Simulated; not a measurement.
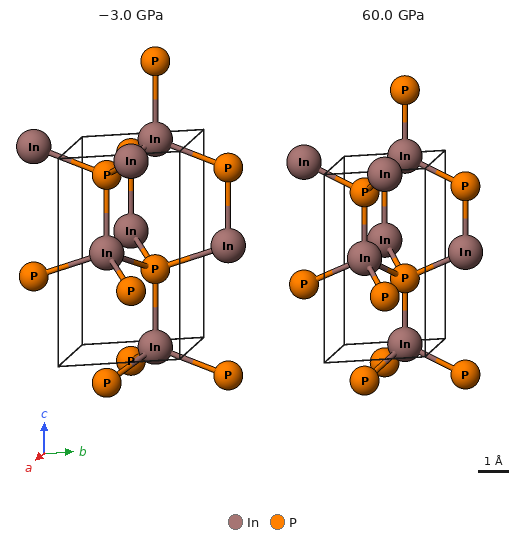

Solid InP (set up in P6_3mc), relaxed (cell and atoms) at several target pressures. The picture shows the first and the last member. The picture is a ball-and-stick view of the cell of the calculation, seen slightly off an axis.

Computed with an electronic-structure code: DFT PBE, scalar-relativistic, plane waves, PAW. Settings: plane-wave cutoff 420 eV; k-point mesh 12 × 12 × 6; occupations gaussian; smearing width 0.02 eV; no spin polarisation; cell and atoms relaxed; force threshold 0.008 eV/Å.

```json
{"pressure (GPa)": "−3.0", "volume (Å³/atom)": "28.039", "a (Å)": "4.290", "c (Å)": "7.037", "band gap (eV)": "0.18"}
{"pressure (GPa)": "0.0", "volume (Å³/atom)": "26.450", "a (Å)": "4.206", "c (Å)": "6.905", "band gap (eV)": "0.50"}
{"pressure (GPa)": "3.0", "volume (Å³/atom)": "25.278", "a (Å)": "4.142", "c (Å)": "6.804", "band gap (eV)": "0.75"}
{"pressure (GPa)": "8.0", "volume (Å³/atom)": "23.799", "a (Å)": "4.058", "c (Å)": "6.676", "band gap (eV)": "1.08"}
{"pressure (GPa)": "15.0", "volume (Å³/atom)": "22.298", "a (Å)": "3.967", "c (Å)": "6.545", "band gap (eV)": "1.42"}
{"pressure (GPa)": "30.0", "volume (Å³/atom)": "?", "a (Å)": "?", "c (Å)": "?", "band gap (eV)": "?"}
{"pressure (GPa)": "60.0", "volume (Å³/atom)": "17.492", "a (Å)": "3.561", "c (Å)": "6.373", "band gap (eV)": "0.30"}
```

Estimate the missing row from the others, and compare with the calculation.

Murnaghan's form V = V₀(1 + B′P/B₀)^(−1/B′), with V₀ = 26.450 Å³ from the row at zero pressure, fits the other rows with B₀ = 60.8 GPa and B′ = 3.77 (largest miss 0.105 Å³). At 30.0 GPa it gives 26.450 × (1 + 3.77 × 30.0/60.8)^(−1/3.77) = 20.015 Å³ per atom. The calculation gives 20.138 Å³/atom (a = 3.820 Å, c = 6.373 Å). The estimate is 0.123 Å³/atom too low. For the gap a parabola through the rows 3.0, 8.0, 15.0 gives 1.67 eV, and the calculation 1.48 eV (semilocal gaps, lower than measured ones as a rule). From the first member to the last: In–P 2.639 → 2.233 Å, In–P 2.628 → 2.266 Å.

The whole series:

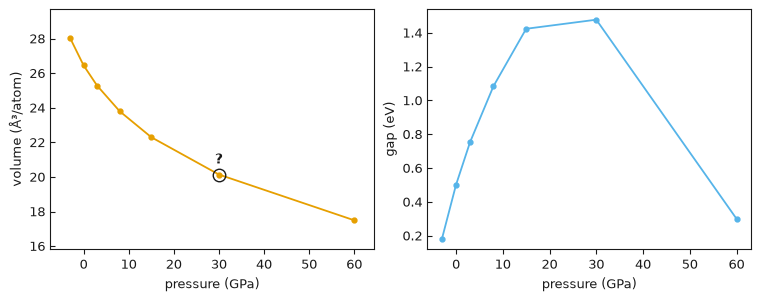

Run times: 7 of the runs behind this (inputs of 4 atoms) took 41 s to 3 min of wall time each (median 2 min), on one thread of Arm Neoverse N1 or Intel Xeon Platinum 8488C (Sapphire Rapids). Among them: PBE cell relaxation, 41 s. Launch command: `dft run input.yaml --threads 1 --pin off --max-ram 2560MiB --backend cpu --events-out ev --progress --plain --runs-dir out`. The hosts were shared, so the times are rough. The program was a development build.
